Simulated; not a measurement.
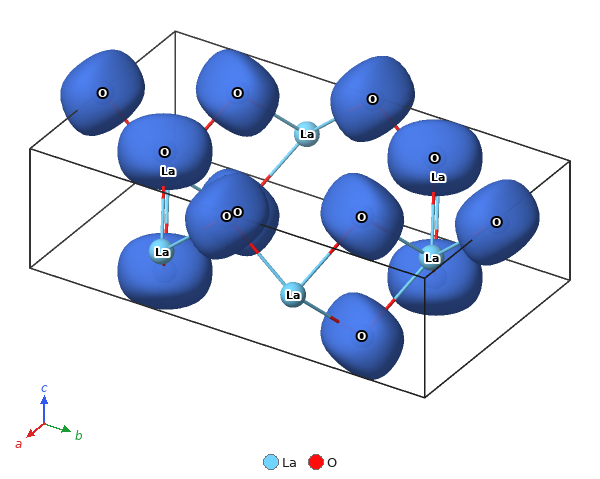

*La2O3. Isosurface of the ELF at 0.6 (blue), seen at an oblique angle. Core shells and regions of very low density are left out. Sticks mark near contacts.*

Space group Cmm2 (the run itself found P1); started from the La2O3 prototype; changed on purpose from its base cell (atom 5 (O) moved 0.08 A along z).

All numbers below come from DFT PBE, scalar-relativistic, plane waves, PAW.

Where are the electrons localised?

Answer. The surface consists of six regions wrapped around O (the valence shell of each), counted in one cell of 10 atoms. Any copies at cell faces, edges or corners count once.

Values along some short contacts:
La–O (2.41 Å): the ELF is about 0.25 at the midpoint: a closed-shell, largely ionic contact. La–O (2.47 Å): the ELF is about 0.25 at the midpoint; a closed-shell, largely ionic contact.

Metal or insulator at this level of theory?

Answer. It is gapped, with a Kohn–Sham gap of 1.6 eV at the computed k-points, an upper bound to the gap of this method.

Timing: the PBE single point behind this (5 atoms in its input) took 14 s on 4 threads of AMD EPYC 7R13 (Zen 3), with a peak memory of 0.67 GiB. Command: `dft run input.yaml --threads 4 --pin off --max-ram 8192MiB --backend cpu --events-out ev --progress --plain --runs-dir out`. The host was shared with other jobs. The program was a development build.
